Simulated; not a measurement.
## Single-point calculation, with input and output: MgTe

System: MgTe (P6₃mc, 4 atoms in the cell).
Method: DFT, LDA, all-electron LAPW, scalar-relativistic; levels and slopes on a fine mesh, independent-particle optical spectra, no spin polarisation (unnamed code).

The structure derives from an entry of the Crystallography Open Database. It belongs to a series of runs on one base structure; here: unnamed-code LAPW in place of Elk. Figures and captions count atoms from 1; the log counts them from 0 in places.

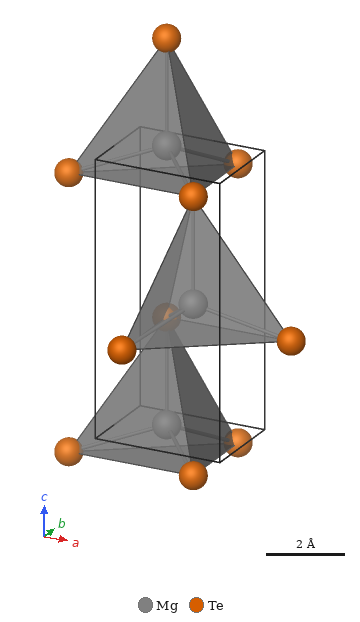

*The structure (polyhedral view of the cell of the calculation, seen slightly off an axis; polyhedra are completed across the faces of the cell).*

**The input**
```yaml
crystal:
  lattice:
    - [4.52, 0.0, 0.0]
    - [-2.26, 3.9144348251, 0.0]
    - [0.0, 0.0, 7.33]
  atoms:
    - { symbol: Mg, position: [0.333333333333, 0.666666666667, 0.0] }
    - { symbol: Mg, position: [0.666666666667, 0.333333333333, 0.5] }
    - { symbol: Te, position: [0.333333333333, 0.666666666667, 0.385] }
    - { symbol: Te, position: [0.666666666667, 0.333333333333, 0.885] }
kpoints:
  mp_grid: { grid: [6, 6, 4] }
scf:
  occupations: { method: fixed }
hamiltonian:
  xc: lda
  pseudopotentials: { kind: all_electron, lapw: { basis_error: 0.001 } }
output:
  forces: true
  stress: true
  eigenvalues: true
  eigenstates:
    nscf_kmesh: { grid: [8, 8, 4] }
    de_dk: true
    e_range: [-9, 12.31708]
  optics:
    e_range: [0, 20]
    de: 0.2
    sigma: 0.15
    bands: { spectra_wanted_up_to: 20 }
    nscf_kmesh: { grid: [8, 8, 4] }
checkpoint:
  write: ck
  write_wavefunctions: false
```

Run as:
```bash
dft run input.yaml --threads 1 --pin off --max-ram 3072MiB --backend cpu --events-out ev --progress --plain --runs-dir out
```

**Output**
```
LAPW: plane waves up to 7.439 Å⁻¹, error target 1.0e-3 eV per atom; small_component_spin mean_spin; Mg in spheres of 1.253 Å, 10 of its electrons in bands, Dirac shells []; Te in spheres of 1.489 Å, 24 of its electrons in bands, Dirac shells [] (how accurate: hamiltonian.pseudopotentials.lapw.basis_error, Limitations)
Engine: dft, aarch64-unknown-linux-gnu
Pseudopotentials: kind: all_electron
Pseudopotential: Mg, LAPW, valence charge 10, lapw/all_electron/scalar/gaussian/Mg, Koelling and Harmon's equation, gaussian nucleus
Pseudopotential: Te, LAPW, valence charge 24, lapw/all_electron/scalar/gaussian/Te, Koelling and Harmon's equation, gaussian nucleus
Functional definition: SPW92
  exchange = slater_x
  correlation = pw_c
davidson cushion auto → on  (no smearing: the cushion is to keep the highest requested band from converging to the state above it; pin scf.eigensolver.cushion to override)
Crystal: 4 atoms, lattice volume = 129.691 Å³
Basis set: ecut = 210.86224838243487 eV, 917 PW (Γ), exchange–correlation at level 2
Bands: 41, of which v1, the nominal top of the filled ones, is band 34 counted from 1 (33 counted from 0)
Symmetry: 12 space group operations
Space group: P63mc (ITA 186), of the structure as read, at distance tolerance 5.1e-5 Å
k-points: 21 of 144 (time reversal used)
Non-local potential: Mg, projectors of the file, none
Non-local potential: Te, projectors of the file, none
Initial density: superposition of atomic densities (chi_scale 0.1, normalization cell, long waves kept (reshape's long-wave potential 0.00 eV rms))
Initial wavefunctions: plane waves of lowest kinetic energy (no species holds an atomic orbital)
Functional: x = slater, c = lda
iter 1 solved again at ethr=1.97e-3 eV; its pass at ethr=1.00e-1 eV (dr2=1.34e0 eV) is discarded
SCF iter   1: F=—  HF=-380325.853008 eV  |F-HF|=—  |Δ(HF+E_count)|=         —  Δρ=2.23e-2  dr2=1.34e0  ethr=1.97e-3  ⟨swp⟩=2.0  Hψ=5667  notcnv=0
preconditioner: auto → Resta (q_TF=auto, 2.450 Å⁻¹)  ε∞=3.0  [insulator: Δε(μ)=2.724 eV  Ē_g=9.303 eV  n_scr=34 (ndim 8)  ℏωp=13.0 eV  f_vac=0.094  ε∞_Penn≈3.0]
SCF iter   2: F=—  HF=-380325.490079 eV  |F-HF|=—  |Δ(HF+E_count)|=   3.63e-1  Δρ=1.20e-2  dr2=3.68e-1  ethr=1.97e-3  ⟨swp⟩=2.0  Hψ=2625  notcnv=0
iter 3 solved again at ethr=4.51e-5 eV; its pass at ethr=5.41e-4 eV (dr2=3.07e-2 eV) is discarded
SCF iter   3: F=—  HF=-380325.408968 eV  |F-HF|=—  |Δ(HF+E_count)|=   8.11e-2  Δρ=3.35e-3  dr2=3.07e-2  ethr=4.51e-5  ⟨swp⟩=2.0  Hψ=4537  notcnv=0
SCF iter   4: F=—  HF=-380325.407320 eV  |F-HF|=—  |Δ(HF+E_count)|=   1.65e-3  Δρ=5.97e-4  dr2=4.60e-4  ethr=4.51e-5  ⟨swp⟩=2.1  Hψ=2627  notcnv=0
SCF iter   5: F=—  HF=-380325.405443 eV  |F-HF|=—  |Δ(HF+E_count)|=   1.88e-3  Δρ=2.02e-4  dr2=8.19e-5  ethr=6.76e-7  ⟨swp⟩=3.0  Hψ=2865  notcnv=0
SCF iter   6: F=—  HF=-380325.405485 eV  |F-HF|=—  |Δ(HF+E_count)|=   4.19e-5  Δρ=7.66e-5  dr2=1.35e-5  ethr=1.21e-7  ⟨swp⟩=3.0  Hψ=2786  notcnv=0
SCF iter   7: F=—  HF=-380325.405495 eV  |F-HF|=—  |Δ(HF+E_count)|=   9.67e-6  Δρ=2.10e-5  dr2=1.25e-6  ethr=1.98e-8  ⟨swp⟩=3.3  Hψ=2821  notcnv=0
SCF iter   8: F=—  HF=-380325.405495 eV  |F-HF|=—  |Δ(HF+E_count)|=   7.26e-7  Δρ=4.29e-6  dr2=3.51e-8  ethr=1.83e-9  ⟨swp⟩=3.4  Hψ=2881  notcnv=0
SCF iter   9: F=—  HF=-380325.405495 eV  |F-HF|=—  |Δ(HF+E_count)|=   1.60e-8  Δρ=1.10e-6  dr2=2.27e-9  ethr=5.16e-11  ⟨swp⟩=3.2  Hψ=2829  notcnv=0
SCF iter  10: F=—  HF=-380325.405495 eV  |F-HF|=—  |Δ(HF+E_count)|=  1.75e-10  Δρ=3.41e-7  dr2=2.57e-10  ethr=4.65e-12 (applied; sched 3.34e-12)  ⟨swp⟩=3.0  Hψ=2826  notcnv=0
SCF iter  11: F=—  HF=-380325.405495 eV  |F-HF|=—  |Δ(HF+E_count)|=  5.24e-10  Δρ=1.20e-7  dr2=2.43e-11  ethr=4.21e-12 (applied; sched 1.00e-12)  ⟨swp⟩=2.0  Hψ=2625  notcnv=0
SCF iter  12: F=-380325.405495 eV  HF=-380325.405495 eV  |F-HF|=5.82e-11  |Δ(HF+E_count)|=  1.16e-10  Δρ=3.28e-8  dr2=2.39e-12  ethr=4.21e-12 (applied; sched 1.00e-12)  ⟨swp⟩=2.0  Hψ=2625  notcnv=0
SCF 1 converged in 12 iterations: F = -380325.405495 eV  dr2 = 2.39e-12
```

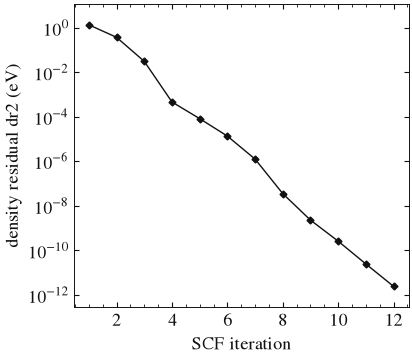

*Convergence of the self-consistent field: density residual dr2 against the SCF iteration.*

The residual falls at every step.

```
NSCF: frozen V_eff on 30 k-points
NSCF: frozen V_eff on 1 k-points
NSCF: frozen V_eff on 1 k-points
NSCF: frozen V_eff on 30 k-points
SCF converged after 12 iterations
Free energy (F): -380325.405495 eV
Harris-Foulkes:  -380325.405495 eV  (|F-HF|=5.82e-11)
Internal energy: -380325.405495 eV  (E = F + TS)
E sigma→0 (E₀):  -380325.405495 eV
Fermi energy:    5.529259 eV
--- Per-component energies (eV) ---
  E_band       = -3106.654989
  E_kinetic    = 400949.479330
  E_xc         = -10124.296318
  E_electrostatic = -771150.588507  (all electrons and nuclei)
  E_smearing   = -0.000000  (= −TS)
  E_closure    = 0.000000  (closes the sum)
  E_atoms      = -380310.912541  (free atoms, spherical and without spin; not in F)
  Σ components = -380325.405495   (vs F -380325.405495, Δ=0.00e0)
  Basis errors (estimates in eV, not in F): energy 4.3e-4 per atom: plane waves 4.0e-4 (2.4e-4 summed), levels above the bands 0.0e0, relativity 2.3e-9, radial functions 3.2e-5, core shells 7.9e-10; eigenvalues (radial functions only) 1.3e-6; not estimated: angular momenta, meshes, grids; target (lapw.basis_error) 1.0e-3; muffin-tin radii Mg 1.253 Å, Te 1.489 Å
--- Forces (eV/Å), atoms counted from 1 ---
  atom   1  Mg    -0.00000000    -0.00000000     0.21952264
  atom   2  Mg    -0.00000000     0.00000000     0.21952264
  atom   3  Te     0.00000000    -0.00000000    -0.21952269
  atom   4  Te     0.00000000    -0.00000000    -0.21952269
  max |Σ_I F_I| component: 1.07e-7 eV/Å
--- Stress (GPa, compression-positive) ---
        0.316662      -0.000000       0.000000
        0.000000       0.316662      -0.000000
        0.000000      -0.000000      -0.885543
  P = ⅓ Tr σ = -0.0841 GPa (-0.841 kbar)
--- Band table (eV; the first three rows and the last of 21) ---
  k-point 0: bands = ["-151.7832", "-151.7832", "-102.0041", "-102.0041", "-102.0041", "-102.0041", "-102.0000", "-102.0000", "-68.9111", "-68.9111", "-36.3328", "-36.3326", "-36.3284", "-36.3284", "-36.3284", "-36.3284", "-29.6171", "-29.6171", "-29.6171", "-29.6171", "-29.6107", "-29.6105", "-29.6041", "-29.6041", "-29.6035", "-29.6035", "-5.0183", "-4.3721", "2.0878", "4.8774", "4.8774", "5.3794", "5.3794", "5.5293", "7.8474", "8.2885", "10.6761", "10.6761", "11.0951", "11.6606", "11.6606"]
  k-point 1: bands = ["-151.7832", "-151.7832", "-102.0041", "-102.0041", "-102.0041", "-102.0041", "-102.0000", "-102.0000", "-68.9111", "-68.9111", "-36.3327", "-36.3326", "-36.3284", "-36.3284", "-36.3284", "-36.3284", "-29.6171", "-29.6171", "-29.6171", "-29.6171", "-29.6107", "-29.6106", "-29.6040", "-29.6040", "-29.6036", "-29.6036", "-4.9367", "-4.4829", "2.4439", "4.6696", "4.9444", "4.9444", "5.2986", "5.2986", "8.4513", "8.5767", "10.7069", "10.7069", "10.8385", "11.3667", "11.3667"]
  k-point 2: bands = ["-151.7832", "-151.7832", "-102.0041", "-102.0041", "-102.0041", "-102.0041", "-102.0000", "-102.0000", "-68.9111", "-68.9111", "-36.3327", "-36.3327", "-36.3284", "-36.3284", "-36.3284", "-36.3284", "-29.6171", "-29.6171", "-29.6171", "-29.6171", "-29.6106", "-29.6106", "-29.6038", "-29.6038", "-29.6038", "-29.6038", "-4.7240", "-4.7240", "3.3960", "3.3960", "5.1147", "5.1147", "5.1147", "5.1147", "8.8160", "8.8160", "10.9293", "10.9293", "10.9293", "10.9293", "11.4347"]
  k-point 20: bands = ["-151.7832", "-151.7832", "-102.0041", "-102.0041", "-102.0041", "-102.0041", "-102.0000", "-102.0000", "-68.9111", "-68.9111", "-36.3326", "-36.3326", "-36.3285", "-36.3285", "-36.3284", "-36.3284", "-29.6173", "-29.6173", "-29.6170", "-29.6170", "-29.6101", "-29.6101", "-29.6038", "-29.6038", "-29.6038", "-29.6038", "-4.2114", "-4.2114", "2.3271", "2.3271", "3.3398", "3.3398", "4.8339", "4.8339", "9.2820", "9.2820", "10.5221", "10.5221", "12.0545", "12.0545", "12.7668"]
--- Fermi surface from the table of eigenstates not read: on its mesh, or on one of the eight of every second point, the electrons fill whole bands (an insulator's do; a metal wants a denser output.eigenstates.nscf_kmesh) ---
```

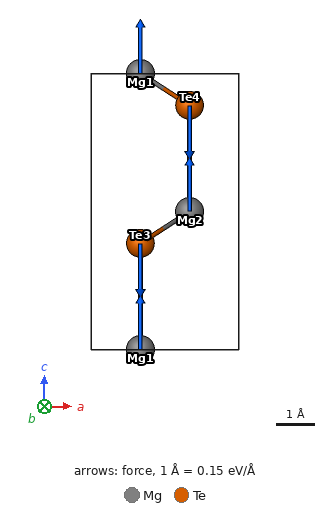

*Forces on the atoms as blue arrows (ball-and-stick view of the cell of the calculation, along the b axis; atoms are numbered from 1 in the order of the input).*

The largest act on Te3, Te4 (0.22 eV/Å); Mg1, Mg2 (0.22 eV/Å). The geometry is not a stationary point of this energy.

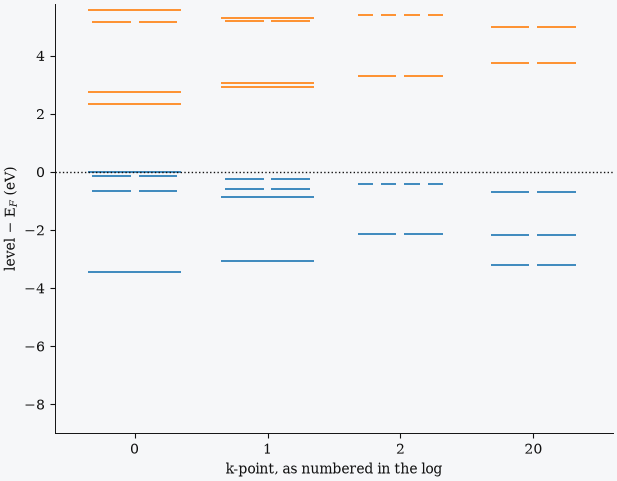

*Kohn–Sham levels near the Fermi level (dotted) at the few k-points that the log prints; levels within 0.02 eV of each other stand side by side.*

Among these points the highest filled and lowest empty levels are 2.32 eV apart, which is the gap on the mesh.

**Summary**

- outcome: converged
- space group (tolerance 0.01 Å): P6₃mc (186)
- electrons in bands (core shells apart): 68
- free energy: −380325.4055 eV
- Fermi energy: 5.529 eV
- gap on the k-point mesh: 2.32 eV
- pressure: −0.08 GPa
- largest force (length of the vector): 0.220 eV/Å
- hardware: 1 thread of Arm Neoverse V1, 24 GiB of memory available, shared host
- wall time: 2 min
- peak memory: 0.45 GiB
